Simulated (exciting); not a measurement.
```
As B
1.0
     4.77700    0.00000    0.00000
     0.00000    0.00000   -4.77700
     0.00000    4.77700    0.00000
As B
4 4
Direct
  0.75000 0.75000 0.25000
  0.25000 0.75000 0.75000
  0.25000 0.25000 0.25000
  0.75000 0.25000 0.75000
  0.50000 0.50000 0.00000
  0.00000 0.50000 0.50000
  0.00000 0.00000 0.00000
  0.50000 0.00000 0.50000
```

Space group F-43m.

Level of theory: Kohn-Sham DFT of a periodic cell, PBE, all-electron LAPW+lo, shipped species files (exciting sodium).

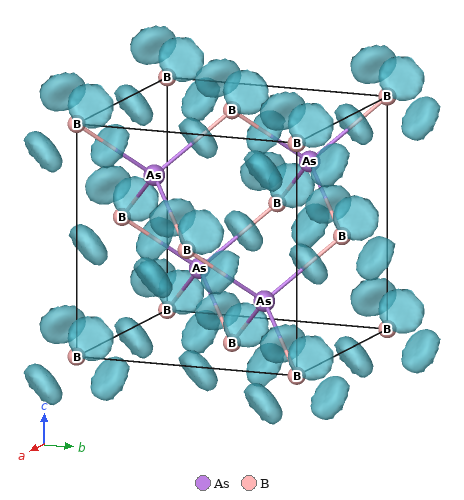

BAs. Isosurface of the electron localisation function at 0.8 (cyan), seen slightly off an axis. Core shells and regions of very low density are left out. Sticks mark near contacts.

The calculation treats all electrons.

Question: Describe the localisation domains.

Answer: The surface consists of 16 regions between bonded As–B atoms (shared pairs), counted in one cell of 8 atoms. Any copies at cell faces, edges or corners count once.

Values along some short contacts:
B–As (2.07 Å): the ELF peaks at about 0.90 between the atoms; localised, covalent bonding.

Timing: the PBE single point behind this (2 atoms in its input) took 76 s on one thread of AMD EPYC 7R43 (Zen 3). The command was `OMP_NUM_THREADS=1 exciting_smp`. The host was shared, so the time is rough.
